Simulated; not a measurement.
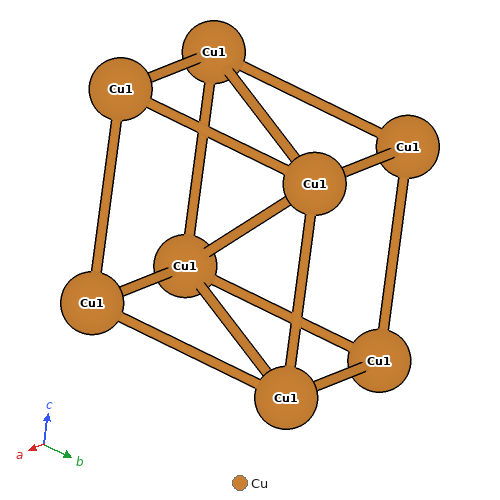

Two computed energy maps of cells of Cu. The picture above is the structure of the first map.

Map 1

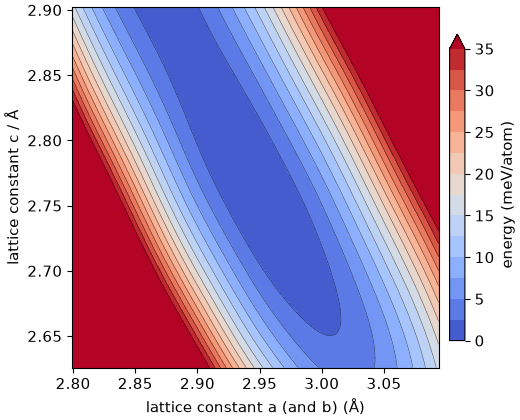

Cu (I4/mmm, No. 139; 1 atom in the cell). The energy is mapped over the lattice constants a and c of the conventional cell. The first coordinate is: lattice constant a (and b); the second: lattice constant c. Nothing is relaxed (symmetry fixes all fractional coordinates). The scan uses a 7 × 7 grid. Points are written as (first, second). All energies are given in meV/atom relative to the lowest grid point. This map comes from DFT PBE, scalar-relativistic, plane waves, PAW. Settings: cutoff 520 eV, k-mesh 22×22×22, gaussian smearing 0.15 eV, no spin polarisation.

In the figure: filled contours, one colour for all values above the top of the scale. Between grid points the surface is interpolated.

Map 2

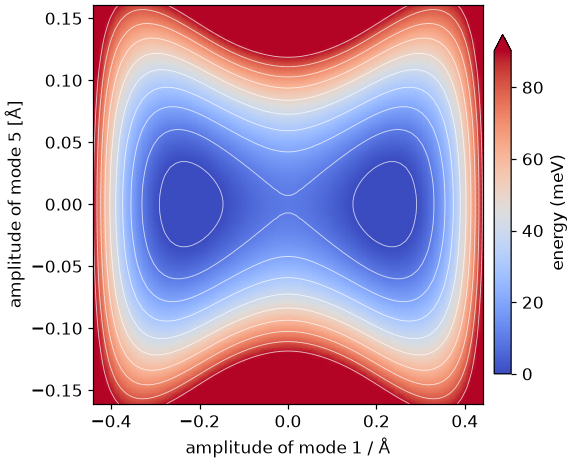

Cu (I4/mmm, No. 139; 2 atoms in the cell). The energy is mapped over two normal modes frozen in (zone-centre modes of the 2-atom cell of this scan, which folds in the wave vector (0, 0, 1/2) of the primitive cell). The first coordinate is: amplitude of mode 1 (50i cm⁻¹), largest displacement; the second: amplitude of mode 5 (157 cm⁻¹), largest displacement. Nothing is relaxed (the cell and all other modes fixed). The scan uses a 7 × 7 grid; 16 points were computed and 33 follow by symmetry. Points are written as (first, second). All energies are given in meV per cell relative to the lowest grid point. Level of theory: DFT PBE, scalar-relativistic, plane waves, PAW. Settings: cutoff 520 eV, k-mesh 20×20×12 in the order of the run's cell vectors, gaussian smearing 0.15 eV, no spin polarisation.

Drawn: a smooth colour map with a few white contour lines, one colour for all values above the top of the scale. Between grid points the surface is interpolated.

Summarise the maps one by one.

Answer. Map 1: The lowest grid point is at (2.947 Å, 2.764 Å). Some other grid points that lie below all their computed neighbours, which need not make them true minima: (2.897 Å, 2.856 Å) (0.8 meV/atom higher); (2.996 Å, 2.672 Å) (1.6 meV/atom higher). The highest grid point, (2.799 Å, 2.626 Å), lies 145 meV/atom above the lowest.
Map 2: The lowest grid point is at (−0.147 Å, 0.000 Å); the map holds 2 wells of about this depth. The bottom of the well lies between grid points, at about (−0.230 Å, 0.000 Å), about 5 meV lower on the interpolated surface. The reference structure, at (0.000 Å, 0.000 Å), is a saddle of this map. No other kind of well shows on this grid. Relaxing all atoms from the lowest point lowers the energy by a further 4.9 meV. The highest grid point, (0.000 Å, −0.161 Å), lies 156 meV above the lowest. On the interpolated surface the easiest way out of the lowest well to a well of about the same depth near (0.147 Å, 0.000 Å) passes a barrier of about 15 meV, counted from the interpolated bottom of the well. The reference (I4/mmm) is not the lowest structure on this map: a distortion lowers the energy (space group Cmcm at the lowest grid point).

Maps 1, 2 start from a relaxed reference structure. Do they show a way to lower its energy?

Answer. Yes. In map 2 the point (−0.147 Å, 0.000 Å) lies 10 meV below the reference. Elsewhere the reference is the lowest point.

PAW datasets: the set soft_1.

Cost: of two timed runs behind this, the shorter took 10 min of wall time and the longer 13 min, on 1 to 2 threads of Arm Neoverse N1 or Arm Neoverse V1. Launch command of the longer: `dft run input.yaml --threads 2 --pin off --max-ram 4096MiB --backend cpu --events-out ev --progress --plain --runs-dir out`. The hosts were shared, and the program was a development build.
